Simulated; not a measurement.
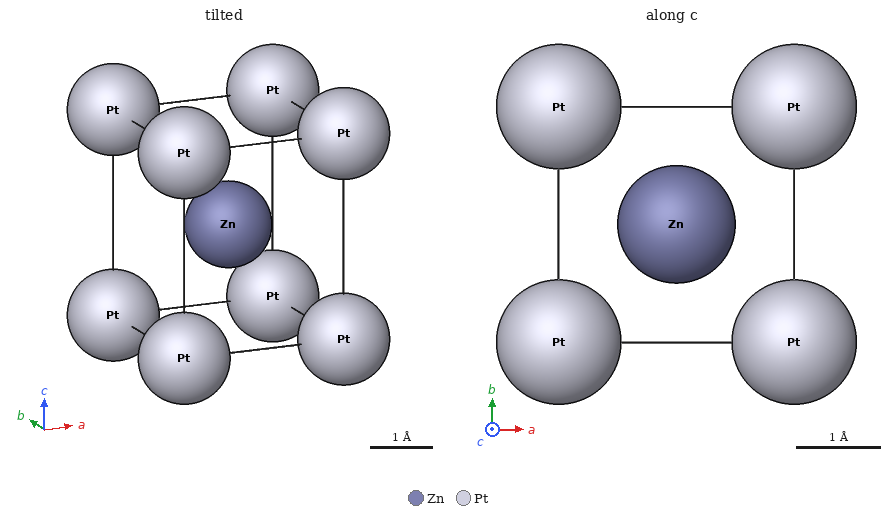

The crystal in a spheres-only representation, seen slightly off an axis and along the c axis. The parallelepiped is the conventional unit cell. Cell: a = 2.84 Å, b = 2.84 Å, c = 3.47 Å, α = 90.00°, β = 90.00°, γ = 90.00°.

The structure was taken from a structure as deposited in the Crystallography Open Database. Earlier steps of the study, as a rule a relaxation of our own, may have changed the cell and positions, so they can lie some per cent off the listed ones. The program was used for an electronic-structure calculation on it.

Characterise what is shown.

The solid is ZnPt. Its lattice is primitive tetragonal, its space group P4/mmm (No. 123). It belongs to the family called CuAu (L1₀) type. In the cell are 1 Zn, 1 Pt, which makes 1 formula unit. Each Zn atom is coordinated by eight Pt and four Zn in a distorted cuboctahedral arrangement (about 2.7 Å to Pt, 2.8 Å to Zn). The coordination shell of Pt holds eight Zn and four Pt in a distorted cuboctahedral arrangement (about 2.7 Å to Zn, 2.8 Å to Pt).

The numbers come from DFT PBEsol, scalar-relativistic, plane waves, PAW, using 420 eV cutoff, a 14×14×12 k-point mesh, Gaussian smearing of 0.1 eV, no spin polarisation.

Predict the gap.

No gap: in this calculation bands cross the Fermi level.

How charged are the atoms, by the Bader scheme?

Zn +0.61 e; Pt -0.61 e.

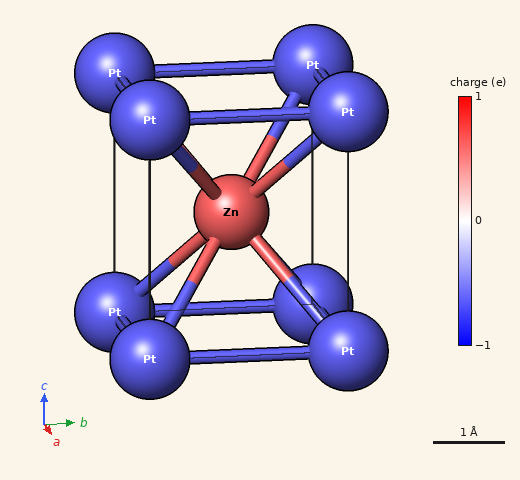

The atoms coloured by those charges. The run's cell of 2 atoms is drawn.

Is the structure in equilibrium?

Yes. All forces vanish to within 0.01 eV/Å. The pressure is 0.0 GPa, close to zero.

A run of the PBEsol single point behind this (2 atoms in its input) took 37 s (wall time) on one thread of Arm Neoverse V1, with a peak memory of 0.48 GiB. The command was `dft run input.yaml --threads 1 --pin off --max-ram 2560MiB --backend cpu --events-out ev --progress --plain --runs-dir out`. The host was shared, and the program was a development build.
